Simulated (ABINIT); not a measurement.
# Run report: GaN, single-point calculation

System: GaN (4 atoms in the cell).
Method: Kohn-Sham DFT of a periodic cell, PBE, PseudoDojo NC SR PBE v0.4 stringent, no spin polarisation (ABINIT 10.8.3).

The structure derives from an entry of the Crystallography Open Database.

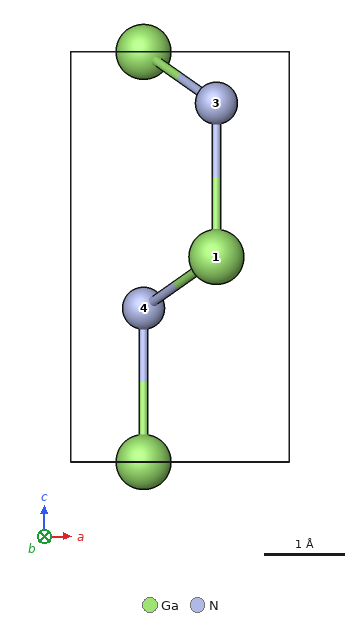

Fig. 1: The input geometry (ball-and-stick view of the cell of the calculation, along the b axis; atoms are numbered from 1 in the order of the input). An atom can appear more than once, as a periodic image. Near neighbours in the periodic cell (some may lie outside the picture): Ga has 4 N at 1.94 to 1.95 Å; N has 4 Ga at 1.94 to 1.95 Å.

## Key numbers

| quantity | value |
| --- | --- |
| outcome | converged |
| space group (tolerance 0.01 Å) | P6₃mc (186) |
| electrons treated | 52 |
| free energy | −14081.1751 eV |
| Fermi energy | 8.067 eV |
| gap on the k-point mesh | 2.00 eV |
| pressure | 6.87 GPa |
| largest force (length of the vector) | 0.137 eV/Å |
| hardware | 1 thread of Arm Neoverse V2, 24 GiB of memory available, shared host |
| wall time | 5.5 min |
| peak memory | 0.22 GiB |

## Remarks

The cell is under a pressure of 6.9 GPa at this level, so it is not at its volume of zero pressure.

## Input
```
pp_dirpath "./"
pseudos "Ga.upf, N.upf"

acell 3*1.0
rprim
     6.0093290763     0.0000000000     0.0000000000
    -3.0046645382     5.2042316397     0.0000000000
     0.0000000000     0.0000000000     9.7623251598
ntypat 2
znucl 31 7
natom 4
typat 1 1 2 2
xred
     0.6666666667     0.3333333333     0.5000000000
     0.3333333333     0.6666666667     0.0000000000
     0.6666666667     0.3333333333     0.8750000000
     0.3333333333     0.6666666667     0.3750000000

ecut 57.0

kptopt 1
ngkpt 10 10 5
nshiftk 1
shiftk 0.0 0.0 0.0

ixc 11

nband 32
occopt 3
tsmear 0.05 eV

nstep 100
tolvrs 1.0e-10

iomode 3
prtwf 0
prtden 0
prteig 0
prtebands 0
enunit 2
```

Launch command:
```bash
abinit run.abi > log 2>&1
```

## What the program printed
```
.Version 10.8.3 of ABINIT
 Symmetries : space group P6_3 m c (#186); Bravais hP (primitive hexag.)
================================================================================
 Values of the parameters that define the memory need of the present run
     intxc =       0    ionmov =       0      iscf =       7    lmnmax =       6
     lnmax =       6     mgfft =      72  mpssoang =       3    mqgrid =    3318
     natom =       4  nloc_mem =       1    nspden =       1   nspinor =       1
    nsppol =       1      nsym =      12    n1xccc =    2501    ntypat =       2
    occopt =       3   xclevel =       2
       mpw =        6297          nfft =      145800          nkpt =          42
================================================================================
================================================================================

--------------------------------------------------------------------------------
------------- Echo of variables that govern the present computation ------------
--------------------------------------------------------------------------------
 -outvars: echo values of preprocessed input variables --------
            acell      1.0000000000E+00  1.0000000000E+00  1.0000000000E+00 Bohr
              amu      6.97230000E+01  1.40067400E+01
             ecut      5.70000000E+01 Hartree
           enunit           2
              ixc          11
         kptrlatt       10    0    0      0   10    0      0    0    5
          kptrlen      4.88116258E+01
            natom           4
            nband          32
            ngfft          45      45      72
             nkpt          42
            nstep         100
             nsym          12
           ntypat           2
           occopt           3
           prtden           0
        prtebands           0
           prteig           0
            prtwf           0
            rprim      6.0093290763E+00  0.0000000000E+00  0.0000000000E+00
                      -3.0046645382E+00  5.2042316397E+00  0.0000000000E+00
                       0.0000000000E+00  0.0000000000E+00  9.7623251598E+00
          spgroup         186
           tolvrs      1.00000000E-10
           tsmear      1.83746611E-03 Hartree
            typat      1  1  2  2
           xangst      1.5899999989E+00  9.1798692737E-01  2.5829999982E+00
                      -1.7639790514E-11  1.8359738547E+00  0.0000000000E+00
                       1.5899999989E+00  9.1798692737E-01  4.5202499969E+00
                      -1.7639790514E-11  1.8359738547E+00  1.9372499987E+00
            xcart      3.0046645381E+00  1.7347438799E+00  4.8811625799E+00
                      -3.3334372990E-11  3.4694877598E+00  0.0000000000E+00
                       3.0046645381E+00  1.7347438799E+00  8.5420345148E+00
                      -3.3334372990E-11  3.4694877598E+00  3.6608719349E+00
             xred      6.6666666667E-01  3.3333333333E-01  5.0000000000E-01
                       3.3333333333E-01  6.6666666667E-01  0.0000000000E+00
                       6.6666666667E-01  3.3333333333E-01  8.7500000000E-01
                       3.3333333333E-01  6.6666666667E-01  3.7500000000E-01
            znucl       31.00000    7.00000

================================================================================

 chkinp: Checking input parameters for consistency.

================================================================================
== DATASET  1 ==================================================================

--- !DatasetInfo
iteration_state: {dtset: 1, }
dimensions: {natom: 4, nkpt: 42, mband: 32, nsppol: 1, nspinor: 1, nspden: 1, mpw: 6297, }
cutoff_energies: {ecut:  57.0, pawecutdg:  -1.0, }
electrons: {nelect:   5.20000000E+01, charge:   0.00000000E+00, occopt:   3.00000000E+00, tsmear:   1.83746611E-03, }
meta: {optdriver: 0, ionmov: 0, optcell: 0, iscf: 7, paral_kgb: 0, }
...

 Exchange-correlation functional for the present dataset will be:
  GGA: Perdew-Burke-Ernzerhof functional - ixc=11
  J.P.Perdew, K.Burke, M.Ernzerhof, PRL 77, 3865 (1996)

 Real(R)+Recip(G) space primitive vectors, cartesian coordinates (Bohr,Bohr^-1):
 R(1)=  6.0093291  0.0000000  0.0000000  G(1)=  0.1664079  0.0960757  0.0000000
 R(2)= -3.0046645  5.2042316  0.0000000  G(2)=  0.0000000  0.1921513  0.0000000
 R(3)=  0.0000000  0.0000000  9.7623252  G(3)=  0.0000000  0.0000000  0.1024346
 Unit cell volume ucvol=  3.0530638E+02 bohr^3
 Angles (23,13,12)=  9.00000000E+01  9.00000000E+01  1.20000000E+02 degrees

 getcut: wavevector=  0.0000  0.0000  0.0000  ngfft=  45  45  72
         ecut(hartree)=     57.000   => boxcut(ratio)=   2.15439

--- Pseudopotential description ------------------------------------------------
- pspini: atom type   1  psp file is ./Ga.upf
12 -101130 2 -1 1902                          pspcod,pspxc,lmax,lloc,mmax
     nproj     2     2     2

- pspini: atom type   2  psp file is ./N.upf
12 -101130 1 -1 1058                          pspcod,pspxc,lmax,lloc,mmax
     nproj     2     2     0

   2.81471030E+03                                ecore*ucvol(ha*bohr**3)
--------------------------------------------------------------------------------

================================================================================

--- !BeginCycle
iteration_state: {dtset: 1, }
solver: {iscf: 7, nstep: 100, nline: 4, wfoptalg: 0, }
tolerances: {tolvrs: 1.00E-10, }
...

     iter   Etot(hartree)      deltaE(h)  residm     vres2
 ETOT  1  -514.63946064018    -5.146E+02 6.170E-01 3.957E+03
 ETOT  2  -516.70816540066    -2.069E+00 8.123E-02 6.058E+03
 ETOT  3  -517.45742994458    -7.493E-01 3.981E-02 1.523E+02
 ETOT  4  -517.46451697971    -7.087E-03 3.998E-02 9.714E+01
 ETOT  5  -517.47130996901    -6.793E-03 1.512E-02 1.980E+01
 ETOT  6  -517.47352372214    -2.214E-03 3.572E-03 8.192E-01
 ETOT  7  -517.47361813445    -9.441E-05 1.491E-03 1.685E-01
 ETOT  8  -517.47363778918    -1.965E-05 2.569E-03 1.552E-02
 ETOT  9  -517.47363970648    -1.917E-06 1.170E-03 2.127E-04
 ETOT 10  -517.47363973849    -3.202E-08 2.423E-03 7.996E-07
 ETOT 11  -517.47363973861    -1.213E-10 1.127E-03 1.118E-08
 ETOT 12  -517.47363973865    -3.126E-11 1.203E-03 5.030E-10
 ETOT 13  -517.47363973861     3.604E-11 4.515E-04 5.340E-12

 At SCF step   13       vres2   =  5.34E-12 < tolvrs=  1.00E-10 =>converged.

 Cartesian components of stress tensor (hartree/bohr^3)
  sigma(1 1)= -2.09730322E-04  sigma(3 2)=  0.00000000E+00
  sigma(2 2)= -2.09730321E-04  sigma(3 1)=  0.00000000E+00
  sigma(3 3)= -2.81434142E-04  sigma(2 1)=  2.88100760E-13

--- !ResultsGS
iteration_state: {dtset: 1, }
comment   : Summary of ground state results
lattice_vectors:
- [  6.0093291,   0.0000000,   0.0000000, ]
- [ -3.0046645,   5.2042316,   0.0000000, ]
- [  0.0000000,   0.0000000,   9.7623252, ]
lattice_lengths: [   6.00933,    6.00933,    9.76233, ]
lattice_angles: [ 90.000,  90.000, 120.000, ] # degrees, (23, 13, 12)
lattice_volume:   3.0530638E+02
convergence: {deltae:  3.604E-11, res2:  5.340E-12, residm:  4.515E-04, diffor: null, }
etotal    :  -5.17473640E+02
entropy   :   0.00000000E+00
fermie    :   2.96444722E-01
cartesian_stress_tensor: # hartree/bohr^3
- [ -2.09730322E-04,   2.88100760E-13,   0.00000000E+00, ]
- [  2.88100760E-13,  -2.09730321E-04,   0.00000000E+00, ]
- [  0.00000000E+00,   0.00000000E+00,  -2.81434142E-04, ]
pressure_GPa:   6.8737E+00
xred      :
- [  6.6667E-01,   3.3333E-01,   5.0000E-01, Ga]
- [  3.3333E-01,   6.6667E-01,   0.0000E+00, Ga]
- [  6.6667E-01,   3.3333E-01,   8.7500E-01,  N]
- [  3.3333E-01,   6.6667E-01,   3.7500E-01,  N]
cartesian_forces: # hartree/bohr
- [  3.58462010E-28,  -4.13916276E-28,  -2.66818562E-03, ]
- [ -3.58462010E-28,  -3.44392079E-39,  -2.66818562E-03, ]
- [  3.58462010E-28,   4.13916276E-28,   2.66818562E-03, ]
- [ -3.58462010E-28,  -3.44392079E-39,   2.66818562E-03, ]
force_length_stats: {min:   2.66818562E-03, max:   2.66818562E-03, mean:   2.66818562E-03, }
...

 Integrated electronic density in atomic spheres:
 ------------------------------------------------
 Atom  Sphere_radius  Integrated_density
    1        2.00000         18.90217852
    2        2.00000         18.90217852
    3        2.00000          5.28092401
    4        2.00000          5.28092401
================================================================================

 ----iterations are completed or convergence reached----

 Mean square residual over all n,k,spin=   95.641E-08; max=  45.148E-05
 reduced coordinates (array xred) for    4 atoms
       0.666666666667      0.333333333333      0.500000000000
       0.333333333333      0.666666666667      0.000000000000
       0.666666666667      0.333333333333      0.875000000000
       0.333333333333      0.666666666667      0.375000000000
 rms dE/dt=  1.5039E-02; max dE/dt=  2.6012E-02; dE/dt below (all hartree)
    1      -0.000000000000      0.000000000000      0.026011899965
    2       0.000000000000      0.000000000000      0.026011899965
    3      -0.000000000000      0.000000000000     -0.026083491193
    4       0.000000000000      0.000000000000     -0.026083491193

 cartesian coordinates (angstrom) at end:
    1      1.58999999890987     0.91798692737376     2.58299999824324
    2     -0.00000000001764     1.83597385474752     0.00000000000000
    3      1.58999999890987     0.91798692737376     4.52024999692566
    4     -0.00000000001764     1.83597385474752     1.93724999868243

 cartesian forces (hartree/bohr) at end:
    1      0.00000000000000    -0.00000000000000    -0.00266818561688
    2     -0.00000000000000    -0.00000000000000    -0.00266818561688
    3      0.00000000000000     0.00000000000000     0.00266818561688
    4     -0.00000000000000    -0.00000000000000     0.00266818561688
 frms,max,avg= 1.5404777E-03 2.6681856E-03   0.000E+00  0.000E+00  3.667E-06 h/b

 cartesian forces (eV/Angstrom) at end:
    1      0.00000000000000    -0.00000000000000    -0.13720362092346
    2     -0.00000000000000    -0.00000000000000    -0.13720362092346
    3      0.00000000000000     0.00000000000000     0.13720362092346
    4     -0.00000000000000    -0.00000000000000     0.13720362092346
 frms,max,avg= 7.9214547E-02 1.3720362E-01   0.000E+00  0.000E+00  1.885E-04 e/A
 length scales=  1.000000000000  1.000000000000  1.000000000000 bohr
              =  0.529177210544  0.529177210544  0.529177210544 angstroms
 Fermi (or HOMO) energy (hartree) =   0.29644   Average Vxc (hartree)=  -0.43333
 Eigenvalues (hartree) for nkpt=  42  k points:
 kpt#   1, nband= 32, wtk=  0.00200, kpt=  0.0000  0.0000  0.0000 (reduced coord)
  -4.96315   -4.96314   -3.15312   -3.15312   -3.15311   -3.15311   -3.15311   -3.15306
  -0.33114   -0.29737   -0.23895   -0.23818   -0.23818   -0.23587   -0.23587   -0.22902
  -0.22902   -0.22528   -0.22528   -0.17804   -0.00357    0.21944    0.21944    0.25610
   0.25830    0.25830    0.33189    0.41779    0.59857    0.62499    0.62499    0.65917
      occupation numbers for kpt#   1
   2.00000    2.00000    2.00000    2.00000    2.00000    2.00000    2.00000    2.00000
   2.00000    2.00000    2.00000    2.00000    2.00000    2.00000    2.00000    2.00000
   2.00000    2.00000    2.00000    2.00000    2.00000    2.00000    2.00000    2.00000
   2.00000    2.00000    0.00000    0.00000    0.00000    0.00000    0.00000    0.00000
 prteigrs : prtvol=0 or 1, do not print more k-points.

 Fermi (or HOMO) energy (eV) =   8.06667   Average Vxc (eV)= -11.79138
 Eigenvalues (   eV  ) for nkpt=  42  k points:
 kpt#   1, nband= 32, wtk=  0.00200, kpt=  0.0000  0.0000  0.0000 (reduced coord)
-135.05407 -135.05398  -85.80079  -85.80079  -85.80060  -85.80050  -85.80050  -85.79903
  -9.01084   -8.09183   -6.50218   -6.48129   -6.48129   -6.41839   -6.41839   -6.23203
  -6.23203   -6.13020   -6.13020   -4.84466   -0.09716    5.97120    5.97120    6.96886
   7.02874    7.02874    9.03106   11.36875   16.28786   17.00689   17.00689   17.93700
 prteigrs : prtvol=0 or 1, do not print more k-points.

--- !EnergyTerms
iteration_state     : {dtset: 1, }
comment             : Components of total free energy in Hartree
kinetic             :  2.55695137556855E+02
hartree             :  2.00426997867221E+02
xc                  : -5.79718824328977E+01
Ewald energy        : -2.71479429486993E+02
psp_core            :  9.21929744672178E+00
local_psp           : -5.32482787623263E+02
non_local_psp       : -1.20880973066252E+02
internal            : -5.17473639738608E+02
'-kT*entropy'       : -1.31857330865384E-12
total_energy        : -5.17473639738609E+02
total_energy_eV     : -1.40811750830409E+04
band_energy         : -6.16335621764655E+01
...

 Cartesian components of stress tensor (hartree/bohr^3)
  sigma(1 1)= -2.09730322E-04  sigma(3 2)=  0.00000000E+00
  sigma(2 2)= -2.09730321E-04  sigma(3 1)=  0.00000000E+00
  sigma(3 3)= -2.81434142E-04  sigma(2 1)=  2.88100760E-13

-Cartesian components of stress tensor (GPa)         [Pressure=  6.8737E+00 GPa]
- sigma(1 1)= -6.17047911E+00  sigma(3 2)=  0.00000000E+00
- sigma(2 2)= -6.17047909E+00  sigma(3 1)=  0.00000000E+00
- sigma(3 3)= -8.28007833E+00  sigma(2 1)=  8.47621700E-09

== END DATASET(S) ==============================================================
================================================================================

 -outvars: echo values of variables after computation  --------
            acell      1.0000000000E+00  1.0000000000E+00  1.0000000000E+00 Bohr
           etotal     -5.1747363974E+02
            fcart      3.5846200985E-28 -4.1391627576E-28 -2.6681856169E-03
                      -3.5846200985E-28 -3.4439207890E-39 -2.6681856169E-03
                       3.5846200985E-28  4.1391627577E-28  2.6681856169E-03
                      -3.5846200985E-28 -3.4439207890E-39  2.6681856169E-03
            rprim      6.0093290763E+00  0.0000000000E+00  0.0000000000E+00
                      -3.0046645382E+00  5.2042316397E+00  0.0000000000E+00
                       0.0000000000E+00  0.0000000000E+00  9.7623251598E+00
           strten     -2.0973032218E-04 -2.0973032130E-04 -2.8143414225E-04
                       0.0000000000E+00  0.0000000000E+00  2.8810075994E-13
           xangst      1.5899999989E+00  9.1798692737E-01  2.5829999982E+00
                      -1.7639790514E-11  1.8359738547E+00  0.0000000000E+00
                       1.5899999989E+00  9.1798692737E-01  4.5202499969E+00
                      -1.7639790514E-11  1.8359738547E+00  1.9372499987E+00
             xred      6.6666666667E-01  3.3333333333E-01  5.0000000000E-01
                       3.3333333333E-01  6.6666666667E-01  0.0000000000E+00
                       6.6666666667E-01  3.3333333333E-01  8.7500000000E-01
                       3.3333333333E-01  6.6666666667E-01  3.7500000000E-01
 Calculation completed.
```

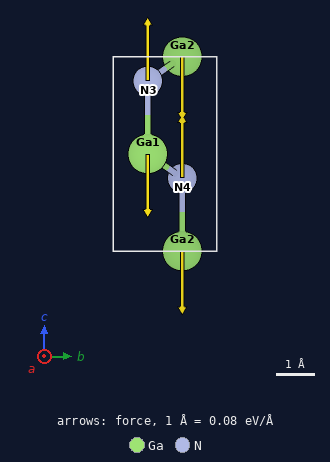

Fig. 2: Forces on the atoms as yellow arrows (ball-and-stick view of the cell of the calculation, along the a axis; atoms are numbered from 1 in the order of the input). The largest act on Ga1, Ga2 (0.14 eV/Å); N3, N4 (0.14 eV/Å). The geometry is not a stationary point of this energy.
